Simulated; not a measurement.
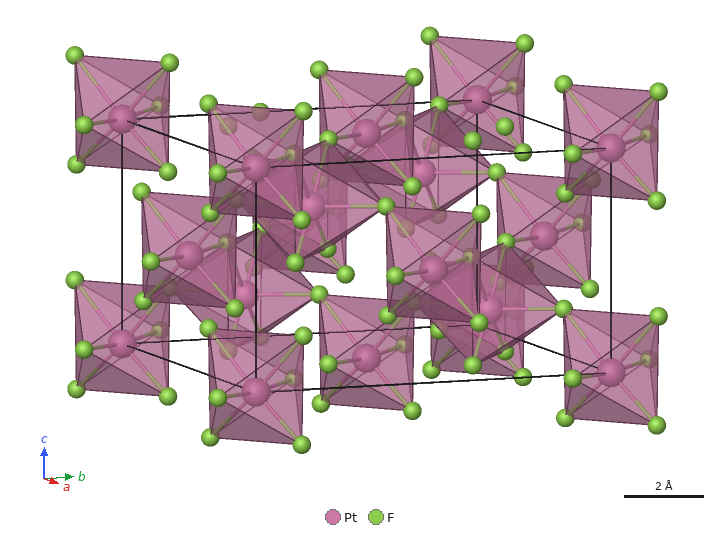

We look at a polyhedral model of the crystal slightly off an axis. The box is the conventional unit cell; atoms on or close to its faces, edges and corners are drawn wherever they repeat. Some neighbours outside the box are added. Cell: a = 9.43 Å, b = 9.74 Å, c = 5.80 Å, α = 90.00°, β = 90.00°, γ = 90.00°.

Provenance: a measured structure from the Crystallography Open Database, scaled to 104.8 % of the listed volume; not relaxed. It was the input of a calculation with the program.

Characterise what is shown.

Answer. The stoichiometry is PtF₄. It belongs to space group Fdd2 (No. 43) and has a face-centred orthorhombic lattice. In the cell are 8 Pt, 32 F, which makes 8 formula units. The polyhedra are PtF6 octahedra; they share corners. Pt bonds to six F in a distorted octahedral arrangement at about 1.8 to 2.1 Å. F takes two kinds of site: 16b with two Pt in a bent arrangement at about 2.0 to 2.1 Å; 16b with one Pt at about 1.8 Å. The bonds build a three-dimensional framework.

The numbers come from an electronic-structure code, DFT, PAW plane waves, PBE, using a cutoff energy of 420 eV, k-points about 0.24 Å⁻¹ apart, cold smearing of 0.036 eV, no spin polarisation.

Does it come out as a metal, or with a gap?

Answer. A semiconductor at this level, with a gap of 1.25 eV on the k-mesh.

What does a Bader analysis give?

Answer. Pt +1.92 e; F -0.48 e.

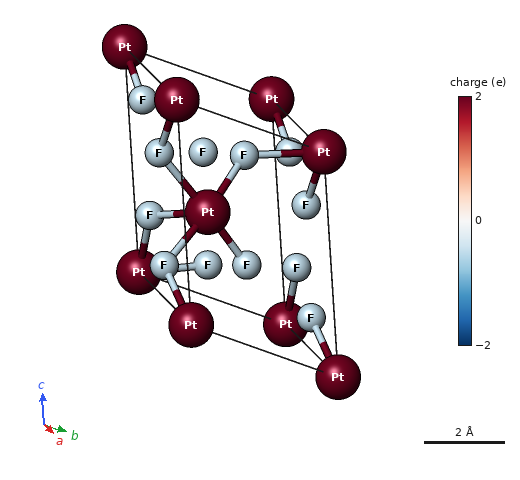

The atoms coloured by those charges. The run's cell of 10 atoms is drawn, so axes and origin can differ from the first picture.

Has the structure come to rest?

Answer. No. The largest force is 2.35 eV/Å, on Pt. The pressure is 3.3 GPa, so the cell would expand. The stress isn't hydrostatic: its largest component is 5.2 GPa in size.

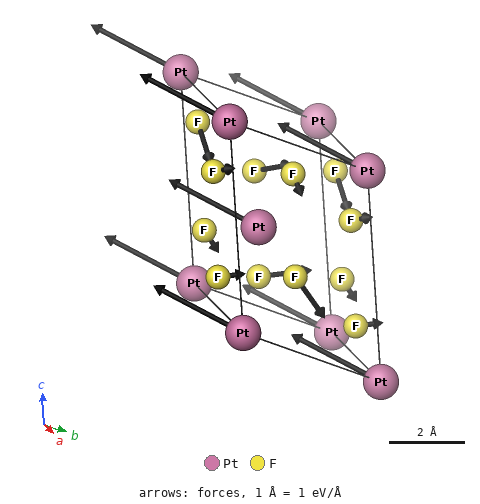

The forces as arrows. The run's cell of 10 atoms is drawn, so axes and origin can differ from the first picture.

Cost: the run behind this (10 atoms in its input) took 2.1 min of wall time on one thread (processor not recorded). The program was a development build.
